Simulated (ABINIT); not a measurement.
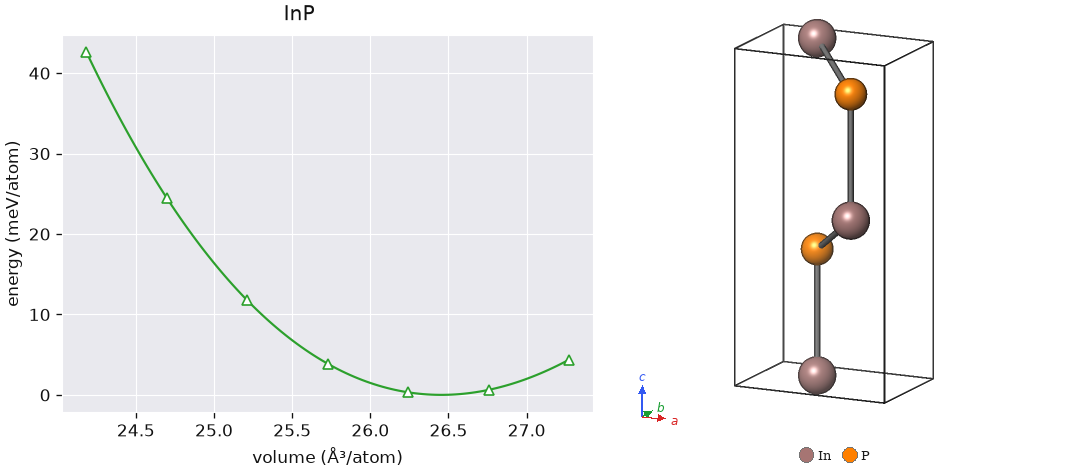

The figure shows the energy against volume for InP, space group P6_3mc (No. 186). The conventional cell is drawn beside the plot.

Structure:
```cif
data_structure
_symmetry_space_group_name_H-M 'P 1'
_symmetry_Int_Tables_number 1
_cell_length_a 4.1681
_cell_length_b 4.1681
_cell_length_c 6.8400
_cell_angle_alpha 90.000
_cell_angle_beta 90.000
_cell_angle_gamma 120.000
_cell_volume 102.91
loop_
_atom_site_label
_atom_site_type_symbol
_atom_site_fract_x
_atom_site_fract_y
_atom_site_fract_z
_atom_site_occupancy
In1 In 0.33333 0.66667 0.00020 1
In2 In 0.66667 0.33333 0.50020 1
P1 P 0.33333 0.66667 0.37480 1
P2 P 0.66667 0.33333 0.87480 1
```

Calculation (ABINIT 10.8.3): plane-wave DFT, no spin polarisation; energies at scaled volumes of the given cell, shape and fractions fixed, counted from the fit's minimum, third-order Birch-Murnaghan fit. Level: PBE.

```csv
setting,value
k mesh,7×7×4
occupations,Fermi–Dirac
smearing width,0.05 eV
potentials,JTH PAW PBE v2.0
wave cutoff,598.7 eV
program settings,ecut fine grid 1197.3 eV
```

This calculation gives: equilibrium volume 26.45 Å³/atom and bulk modulus 58.9 GPa.

Now In is replaced by B on all its sites, which gives BP in the same structure. The second calculation uses wave cutoff 544.2277 eV and k mesh 10×10×5. How do these quantities change?

The equilibrium volume falls from 26.45 to 11.77 Å³/atom (−56 %) and the bulk modulus rises from 58.9 to 162.6 GPa (+176 %).

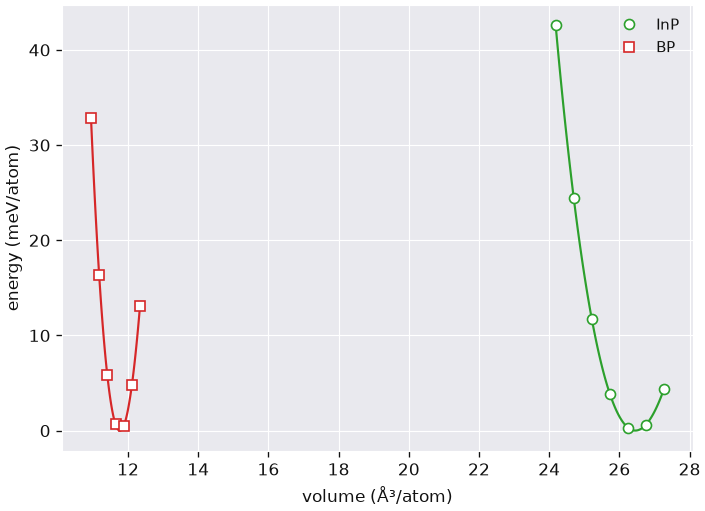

The two results together.

For both, limits of the calculation: pressures at fixed basis lie under the slope of the energies; the atomic fractions, and in a volume scan the shape, are frozen while scaling, which makes layered, chain and framework solids too stiff.

V0 and the bulk modulus come from third-order Birch–Murnaghan fits.

Of two timed runs behind this (PBE equation of state; inputs of 4 atoms), the shorter took 97 s of wall time and the longer 6.8 min, on one thread of Arm Neoverse V1 or Arm Neoverse V2. Launch command: `abinit run.abi > log 2>&1`. The hosts were shared, so the times are rough.
